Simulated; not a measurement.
**Single-point calculation of ZnS**

System: ZnS (slab, 10 atoms in the cell).
Method: DFT, PBEsol, plane waves, PAW, no spin polarisation.

The structure derives from an entry of the Crystallography Open Database. Some settings of this run were made unusual or wrong on purpose.

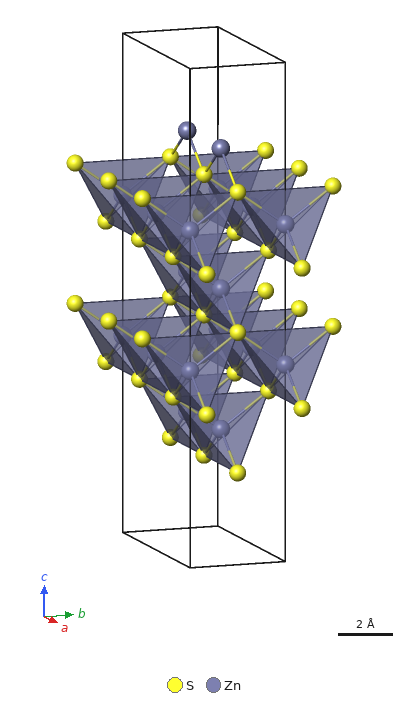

**Figure 1.** The structure as given in the input (polyhedral view of the 2 × 1 repeat of the cell, with the vacuum cut short, seen slightly off an axis; polyhedra are completed across the faces of the cell).

**Input file**
```yaml
crystal:
  lattice:
    - [3.7876303076, 0.0, 0.0]
    - [0.0, 3.7876303076, 0.0]
    - [0.0, 0.0, 27.0521658379]
  atoms:
    - { symbol: S, position: [0.0, 0.5, 0.2772421271] }
    - { symbol: Zn, position: [0.5, 0.5, 0.3267438766] }
    - { symbol: S, position: [0.5, 0.0, 0.3762456262] }
    - { symbol: Zn, position: [0.0, 0.0, 0.4257473757] }
    - { symbol: S, position: [0.0, 0.5, 0.4752491252] }
    - { symbol: Zn, position: [0.5, 0.5, 0.5247508748] }
    - { symbol: S, position: [0.5, 0.0, 0.5742526243] }
    - { symbol: Zn, position: [0.0, 0.0, 0.6237543738] }
    - { symbol: S, position: [0.0, 0.5, 0.6732561234] }
    - { symbol: Zn, position: [0.5, 0.5, 0.7227578729] }
basis:
  ecutwfc: 420
kpoints:
  mp_grid: { grid: [7, 7, 1] }
hamiltonian:
  xc: pbesol
scf:
  occupations: { method: gaussian, width: 0.05 }
  convergence: { dr2_threshold: 1.0e-14 }
  max_iter: 100
output:
  forces: true
  eigenvalues: true
  stress: true
efield:
  axis: 3
  dipole_correction: true
  ramp_width: 0.04
```

Launch command:
```bash
dft run input.yaml --threads 1 --pin off --max-ram 2560MiB --backend cpu --events-out ev --progress --plain --runs-dir out
```

**Log**
```
Engine: dft, x86_64-unknown-linux-gnu
Pseudopotentials: kind: paw
Pseudopotential: S, paw, valence charge 6, recommended cutoff 420 eV (normal), S.paw
Pseudopotential: Zn, paw, valence charge 12, recommended cutoff 420 eV (normal), Zn.paw
Functional definition: PBEsol
  exchange = pbesol_x
  correlation = pbesol_c
Crystal: 10 atoms, lattice volume = 388.094 Å³
Basis set: ecut = 420 eV, 7547 PW (Γ), exchange–correlation on 54×54×384 points (8 copies of the dense FFT grid, shifted against one another)
Bands: 55, of which v1, the nominal top of the filled ones, is band 45 counted from 1 (44 counted from 0)
Symmetry: 4 space group operations
Space group: Pmm2 (ITA 25), of the structure as read, at distance tolerance 7.3e-5 Å
k-points: 16 of 49
Non-local potential: S, projectors of the file, l = 0: 2, l = 1: 2, l = 2: 2
Non-local potential: Zn, projectors of the file, l = 0: 2, l = 1: 2, l = 2: 3, l = 3: 1
PAW form: soft (Blöchl's): semilocal exchange-correlation on the pseudo side does not see the compensation charge
PAW frozen core: S, regenerated for the run's functional, and the local potential with it (the file was generated under x = pbe(κ = 0.804, μ = 0.2195149727645171), c = pbe(β = 0.06672455060314922))
PAW frozen core: Zn, regenerated for the run's functional, and the local potential with it (the file was generated under x = pbe(κ = 0.804, μ = 0.2195149727645171), c = pbe(β = 0.06672455060314922))
PAW one-centre angular grid: S, 110 points (default); XC on 64 Gauss nodes
PAW one-centre angular grid: Zn, 590 points (default); XC on 64 Gauss nodes
Initial density: superposition of atomic densities (neutral atoms: chi_scale 0, normalization atom), corrected by the library's trained network
Initial wavefunctions: pseudopotential atomic-orbital guess
Functional: x = pbesol(κ = 0.804, μ = 0.12345679012345678), c = pbesol(β = 0.046)
SCF iter   1: F=—  HF=-20833.199667 eV  |F-HF|=—  |Δ(HF+E_count)|=         —  Δρ=5.13e-3  dr2=8.78e-1  ethr=1.77e-3  p=0.232 e·Å  D=1.08e-1 V/Å  ΔV_dip=-2.93 eV  dr2_dipole=6.74e-1  V_vac-E_F(+/−)=4.38/7.31 eV  ⟨swp⟩=10.1  Hψ=4644  notcnv=0  defer=31
efield: sawtooth ramp at fractional position 0.9800 (placed from the atoms, in the widest stretch of the axis that holds none; the zero of the levels goes with the place), width 0.0400; the density the first Hamiltonian is built on has a dipole p = 0.232 e·Å; the dipole correction subtracts the counter field D = 1.08e-1 V/Å, which shifts the + side's vacuum level by -2.93 eV against the − side's; the planar-averaged density in the ramp window peaks in size at 5.6e-5 e/Å³
preconditioner: auto → LDOS  [metal: Δε(μ)=0.043 eV  Ē_g=9.935 eV  σ=0.050 eV  W_gap=0.46  n_scr=62 (ndim 8)  ℏωp=17.9 eV  f_vac=0.452  D(μ)=3.18/eV (n_scr^D=10)  β→1.0]
SCF iter   2: F=—  HF=-20833.176850 eV  |F-HF|=—  |Δ(HF+E_count)|=   2.28e-2  Δρ=4.43e-3  dr2=1.03e-1  ethr=9.76e-4  p=0.219 e·Å  D=1.02e-1 V/Å  ΔV_dip=-2.76 eV  dr2_dipole=3.61e-2  V_vac-E_F(+/−)=4.43/7.19 eV  ⟨swp⟩=3.2  Hψ=1755  notcnv=0  defer=59
SCF iter   3: F=—  HF=-20833.160945 eV  |F-HF|=—  |Δ(HF+E_count)|=   1.59e-2  Δρ=2.26e-3  dr2=2.31e-2  ethr=1.14e-4  p=0.222 e·Å  D=1.03e-1 V/Å  ΔV_dip=-2.80 eV  dr2_dipole=1.16e-2  V_vac-E_F(+/−)=4.41/7.21 eV  ⟨swp⟩=2.1  Hψ=1587  notcnv=0  defer=59
SCF iter   4: F=—  HF=-20833.154691 eV  |F-HF|=—  |Δ(HF+E_count)|=   6.25e-3  Δρ=4.51e-4  dr2=4.85e-3  ethr=2.56e-5  p=0.219 e·Å  D=1.02e-1 V/Å  ΔV_dip=-2.76 eV  dr2_dipole=4.19e-3  V_vac-E_F(+/−)=4.44/7.20 eV  ⟨swp⟩=2.0  Hψ=1598  notcnv=0  defer=59
SCF iter   5: F=—  HF=-20833.154457 eV  |F-HF|=—  |Δ(HF+E_count)|=   2.35e-4  Δρ=2.46e-4  dr2=2.85e-4  ethr=5.39e-6  p=0.217 e·Å  D=1.01e-1 V/Å  ΔV_dip=-2.73 eV  dr2_dipole=5.37e-7  V_vac-E_F(+/−)=4.46/7.19 eV  ⟨swp⟩=2.7  Hψ=1417  notcnv=0  defer=59
SCF iter   6: F=—  HF=-20833.154437 eV  |F-HF|=—  |Δ(HF+E_count)|=   1.95e-5  Δρ=1.03e-4  dr2=1.39e-4  ethr=3.16e-7  p=0.215 e·Å  D=1.00e-1 V/Å  ΔV_dip=-2.72 eV  dr2_dipole=3.87e-5  V_vac-E_F(+/−)=4.47/7.19 eV  ⟨swp⟩=2.0  Hψ=1338  notcnv=0  defer=59
SCF iter   7: F=—  HF=-20833.154443 eV  |F-HF|=—  |Δ(HF+E_count)|=   5.68e-6  Δρ=5.94e-5  dr2=1.89e-5  ethr=1.54e-7  p=0.215 e·Å  D=1.00e-1 V/Å  ΔV_dip=-2.71 eV  dr2_dipole=6.11e-7  V_vac-E_F(+/−)=4.48/7.19 eV  ⟨swp⟩=2.2  Hψ=1284  notcnv=0  defer=59
SCF iter   8: F=—  HF=-20833.154454 eV  |F-HF|=—  |Δ(HF+E_count)|=   1.11e-5  Δρ=2.24e-5  dr2=2.64e-6  ethr=2.10e-8  p=0.215 e·Å  D=1.00e-1 V/Å  ΔV_dip=-2.71 eV  dr2_dipole=3.84e-10  V_vac-E_F(+/−)=4.48/7.19 eV  ⟨swp⟩=2.0  Hψ=1454  notcnv=0  defer=59
SCF iter   9: F=—  HF=-20833.154331 eV  |F-HF|=—  |Δ(HF+E_count)|=   1.23e-4  Δρ=8.40e-6  dr2=3.81e-7  ethr=2.94e-9  p=0.214 e·Å  D=9.99e-2 V/Å  ΔV_dip=-2.70 eV  dr2_dipole=4.63e-9  V_vac-E_F(+/−)=4.49/7.19 eV  ⟨swp⟩=2.0  Hψ=1521  notcnv=0  defer=59
SCF iter  10: F=—  HF=-20833.154331 eV  |F-HF|=—  |Δ(HF+E_count)|=   2.35e-7  Δρ=3.49e-6  dr2=1.09e-7  ethr=4.24e-10  p=0.214 e·Å  D=9.99e-2 V/Å  ΔV_dip=-2.70 eV  dr2_dipole=2.03e-8  V_vac-E_F(+/−)=4.49/7.19 eV  ⟨swp⟩=2.1  Hψ=1463  notcnv=0  defer=59
SCF iter  11: F=—  HF=-20833.154331 eV  |F-HF|=—  |Δ(HF+E_count)|=   7.95e-8  Δρ=3.15e-6  dr2=5.02e-8  ethr=1.21e-10  p=0.214 e·Å  D=9.99e-2 V/Å  ΔV_dip=-2.70 eV  dr2_dipole=4.97e-12  V_vac-E_F(+/−)=4.49/7.19 eV  ⟨swp⟩=2.0  Hψ=1449  notcnv=0  defer=59
SCF iter  12: F=—  HF=-20833.154331 eV  |F-HF|=—  |Δ(HF+E_count)|=   2.52e-9  Δρ=1.54e-6  dr2=1.46e-8  ethr=5.58e-11  p=0.214 e·Å  D=9.99e-2 V/Å  ΔV_dip=-2.70 eV  dr2_dipole=4.49e-10  V_vac-E_F(+/−)=4.49/7.19 eV  ⟨swp⟩=2.0  Hψ=1436  notcnv=0  defer=59
SCF iter  13: F=—  HF=-20833.154331 eV  |F-HF|=—  |Δ(HF+E_count)|=   2.67e-9  Δρ=5.28e-7  dr2=2.83e-9  ethr=1.62e-11  p=0.214 e·Å  D=9.99e-2 V/Å  ΔV_dip=-2.70 eV  dr2_dipole=4.20e-10  V_vac-E_F(+/−)=4.49/7.19 eV  ⟨swp⟩=2.0  Hψ=1366  notcnv=0  defer=59
SCF iter  14: F=—  HF=-20833.154331 eV  |F-HF|=—  |Δ(HF+E_count)|=   8.76e-9  Δρ=3.65e-7  dr2=6.29e-10  ethr=3.14e-12  p=0.214 e·Å  D=9.99e-2 V/Å  ΔV_dip=-2.70 eV  dr2_dipole=2.25e-11  V_vac-E_F(+/−)=4.49/7.19 eV  ⟨swp⟩=2.1  Hψ=1266  notcnv=0  defer=59
SCF iter  15: F=—  HF=-20833.154331 eV  |F-HF|=—  |Δ(HF+E_count)|=   3.29e-9  Δρ=1.01e-7  dr2=4.02e-11  ethr=6.98e-13 (applied; sched 1.00e-12)  p=0.214 e·Å  D=9.99e-2 V/Å  ΔV_dip=-2.70 eV  dr2_dipole=6.62e-14  V_vac-E_F(+/−)=4.49/7.19 eV  ⟨swp⟩=2.0  Hψ=1434  notcnv=0  defer=60
SCF iter  16: F=—  HF=-20833.154331 eV  |F-HF|=—  |Δ(HF+E_count)|=  2.00e-10  Δρ=5.99e-8  dr2=2.28e-11  ethr=4.47e-14 (applied; sched 1.00e-12)  p=0.214 e·Å  D=9.99e-2 V/Å  ΔV_dip=-2.70 eV  dr2_dipole=8.64e-12  V_vac-E_F(+/−)=4.49/7.19 eV  ⟨swp⟩=2.0  Hψ=1524  notcnv=0  defer=60
SCF iter  17: F=—  HF=-20833.154331 eV  |F-HF|=—  |Δ(HF+E_count)|=  1.09e-11  Δρ=3.80e-8  dr2=6.59e-12  ethr=2.53e-14 (applied; sched 1.00e-12)  p=0.214 e·Å  D=9.99e-2 V/Å  ΔV_dip=-2.70 eV  dr2_dipole=9.96e-13  V_vac-E_F(+/−)=4.49/7.19 eV  ⟨swp⟩=2.0  Hψ=1288  notcnv=0  defer=60
SCF iter  18: F=—  HF=-20833.154331 eV  |F-HF|=—  |Δ(HF+E_count)|=  3.64e-12  Δρ=8.31e-9  dr2=7.81e-13  ethr=7.32e-15 (applied; sched 1.00e-12)  p=0.214 e·Å  D=9.99e-2 V/Å  ΔV_dip=-2.70 eV  dr2_dipole=3.09e-13  V_vac-E_F(+/−)=4.49/7.19 eV  ⟨swp⟩=2.0  Hψ=1425  notcnv=0  defer=60
SCF iter  19: F=—  HF=-20833.154331 eV  |F-HF|=—  |Δ(HF+E_count)|=  1.46e-11  Δρ=3.66e-9  dr2=1.58e-13  ethr=8.68e-16 (applied; sched 1.00e-12)  p=0.214 e·Å  D=9.99e-2 V/Å  ΔV_dip=-2.70 eV  dr2_dipole=3.09e-14  V_vac-E_F(+/−)=4.49/7.19 eV  ⟨swp⟩=2.7  Hψ=1465  notcnv=0  defer=60
SCF iter  20: F=—  HF=-20833.154331 eV  |F-HF|=—  |Δ(HF+E_count)|=  2.91e-11  Δρ=1.48e-9  dr2=1.65e-14  ethr=1.75e-16 (applied; sched 1.00e-12)  p=0.214 e·Å  D=9.99e-2 V/Å  ΔV_dip=-2.70 eV  dr2_dipole=4.97e-16  V_vac-E_F(+/−)=4.49/7.19 eV  ⟨swp⟩=2.1  Hψ=1419  notcnv=0  defer=60
SCF iter  21: F=-20833.154331 eV  HF=-20833.154331 eV  |F-HF|=2.91e-11  |Δ(HF+E_count)|=  4.73e-11  Δρ=7.27e-10  dr2=2.15e-15  ethr=1.00e-12  p=0.214 e·Å  D=9.99e-2 V/Å  ΔV_dip=-2.70 eV  dr2_dipole=1.30e-17  V_vac-E_F(+/−)=4.49/7.19 eV  ⟨swp⟩=14.7  Hψ=3892  notcnv=0
SCF 1 converged in 21 iterations: F = -20833.154331 eV  dr2 = 2.15e-15
  greatest PAW one-centre occupation: 0.985 electrons in one spin orbital (limit 2), on the Zn atom at site 9 (counted from 0), in its partial waves of l = 2
```

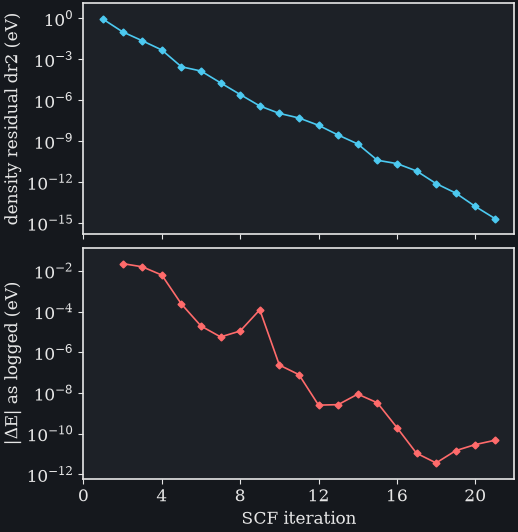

**Figure 2.** Convergence of the self-consistent field: density residual dr2 and size of the energy change against the SCF iteration. The residual falls at every step.

```
SCF converged after 21 iterations
Free energy (F): -20833.154331 eV
Harris-Foulkes:  -20833.154331 eV  (|F-HF|=2.91e-11)
Internal energy: -20833.150237 eV  (E = F + TS)
E sigma→0 (E₀):  -20833.152284 eV
Entropy (-TS):   -0.004094 eV (-0.409 meV/atom)
Fermi energy:    0.365043 eV
Dipole field:    D = 0.099888 V/Å  (p = 0.214234 e·Å, saw-weighted, corrected)
Work function:   Φ+ = 4.4883 eV   Φ− = 7.1905 eV
Levels:          The Fermi level and band energies are counted from a zero that moves with the ramp; work functions are not
--- Per-component energies (eV) ---
  E_band       = -520.024260
  E_kinetic    = 1186.734412
  E_local      = -69166.759756  (includes V_loc(G=0)·N_el)
  E_nonlocal   = 3218.785875
  E_hartree    = 33470.532923
  E_xc         = -1155.818778
  E_vxc        = -695.062225  (∫ρ·V_xc dr)
  E_paw        = -11873.809793  (= ΣΔE_a)
  E_vpaw       = -2002.801543  (= ΣTr[D̂ρ^β])
  E_aug_tail   = -0.001827  (compensation charges beyond the density's cutoff)
  E_efield     = 0.010700  (sawtooth field / dipole correction)
  E_vefield    = -1.985045  (∫n·V_field dr)
  E_ewald      = 23482.879486
  E_core_change = 4.296521  (= ΣΔE_core)
  E_smearing   = -0.004094  (= −TS)
  E_closure    = -0.000000  (closes the sum)
  Σ components = -20833.154331   (vs F -20833.154331, Δ=0.00e0)
--- Forces (eV/Å), atoms counted from 1 ---
  atom   1  S      0.00000000     0.00000000     0.32882980
  atom   2  Zn     0.00000000     0.00000000    -0.59397032
  atom   3  S      0.00000000     0.00000000     0.46240683
  atom   4  Zn     0.00000000     0.00000000    -0.36276165
  atom   5  S      0.00000000     0.00000000     0.33436521
  atom   6  Zn     0.00000000     0.00000000    -0.33750282
  atom   7  S      0.00000000     0.00000000     0.28945495
  atom   8  Zn     0.00000000     0.00000000    -0.40725040
  atom   9  S      0.00000000     0.00000000     0.25215968
  atom  10  Zn     0.00000000     0.00000000     0.03427019
  max |Σ_I F_I| component: 1.47e-6 eV/Å
--- Stress (GPa, compression-positive) ---
       -0.690241       0.000000       0.000000
        0.000000      -0.727675       0.000000
        0.000000       0.000000       0.057530
  P = ⅓ Tr σ = -0.4535 GPa (-4.535 kbar)
--- Band table (eV; the first three rows and the last of 16) ---
  k-point 0: bands = ["-14.0316", "-13.3881", "-12.8553", "-12.2529", "-10.9283", "-7.4954", "-7.3456", "-7.3160", "-7.2534", "-7.1428", "-6.9655", "-6.9051", "-6.8906", "-6.8872", "-6.8228", "-6.7520", "-6.7408", "-6.6909", "-6.5142", "-6.3128", "-6.2509", "-6.2321", "-6.1917", "-6.0350", "-5.8177", "-5.6650", "-5.5405", "-5.4997", "-5.3469", "-5.1993", "-4.9987", "-3.9236", "-2.8439", "-2.8435", "-2.8020", "-2.0708", "-2.0106", "-1.6290", "-1.3993", "-1.3220", "-0.6773", "-0.5658", "-0.2464", "0.2669", "0.3869", "0.7628", "2.3622", "2.7713", "3.1785", "3.4873", "3.9109", "4.1233", "4.5824", "4.9090", "5.0568"]
  k-point 1: bands = ["-13.9439", "-13.3178", "-12.7978", "-12.2103", "-10.9022", "-7.4493", "-7.3384", "-7.3214", "-7.2167", "-7.1517", "-6.9536", "-6.9183", "-6.8915", "-6.8705", "-6.8329", "-6.7597", "-6.6902", "-6.6880", "-6.4792", "-6.3285", "-6.2610", "-6.1884", "-6.1819", "-6.0048", "-5.8327", "-5.6532", "-5.5375", "-5.4662", "-5.3393", "-5.2140", "-4.9753", "-4.1742", "-3.4803", "-2.9759", "-2.7201", "-2.5325", "-2.0387", "-1.9785", "-1.5274", "-1.3468", "-1.0306", "-0.6643", "0.0885", "0.2088", "0.3638", "0.4140", "2.7955", "2.9593", "3.5818", "3.9180", "4.3023", "4.6162", "4.8415", "5.0724", "5.1014"]
  k-point 2: bands = ["-13.7250", "-13.1542", "-12.6639", "-12.1146", "-10.8462", "-7.3624", "-7.3215", "-7.2990", "-7.1730", "-7.1398", "-6.9614", "-6.9011", "-6.8999", "-6.8536", "-6.8338", "-6.7285", "-6.6825", "-6.5840", "-6.3979", "-6.3607", "-6.2301", "-6.1830", "-6.0874", "-5.9480", "-5.8639", "-5.6033", "-5.5316", "-5.4750", "-5.3288", "-5.2453", "-5.1400", "-4.7935", "-4.2247", "-3.8482", "-2.9983", "-2.8571", "-2.4033", "-1.8112", "-1.7662", "-1.4029", "-1.2365", "-0.6448", "-0.1697", "0.1461", "0.2926", "0.3355", "2.6124", "3.3851", "3.6845", "3.9913", "4.2784", "5.0263", "5.4323", "5.6949", "6.0678"]
  k-point 15: bands = ["-13.1783", "-12.6846", "-12.2129", "-11.7108", "-10.4511", "-7.3525", "-7.2682", "-7.1128", "-7.0818", "-6.9843", "-6.9655", "-6.8930", "-6.8581", "-6.8443", "-6.6706", "-6.5986", "-6.5577", "-6.4860", "-6.3675", "-6.2377", "-6.1458", "-6.0622", "-5.9922", "-5.8597", "-5.7429", "-5.5376", "-5.4926", "-5.4245", "-5.3441", "-5.1616", "-5.1072", "-5.0351", "-4.9400", "-4.5416", "-3.9646", "-3.7767", "-3.4928", "-3.1703", "-2.9277", "-2.7008", "-2.4156", "-2.1315", "-1.6688", "-0.5973", "-0.4480", "1.0103", "1.6108", "3.2947", "3.6911", "4.0545", "4.2770", "4.8798", "5.1233", "5.6182", "5.7916"]
```

**Outcome**

- outcome: converged
- electrons treated: 90
- free energy: −20833.1543 eV
- Fermi energy: 0.365 eV
- gap on the k-point mesh: none (metallic)
- largest force (length of the vector): 0.594 eV/Å
- hardware: 1 thread of Intel Xeon @ 2.50GHz (Skylake/Cascade Lake), 64 GiB of memory available, shared host
- wall time: 61 s
- peak memory: 0.67 GiB

**Remarks**

This input holds a deliberate fault: an extremely tight threshold (`scf.convergence.dr2_threshold`). The threshold was met all the same, at the cost of more iterations.
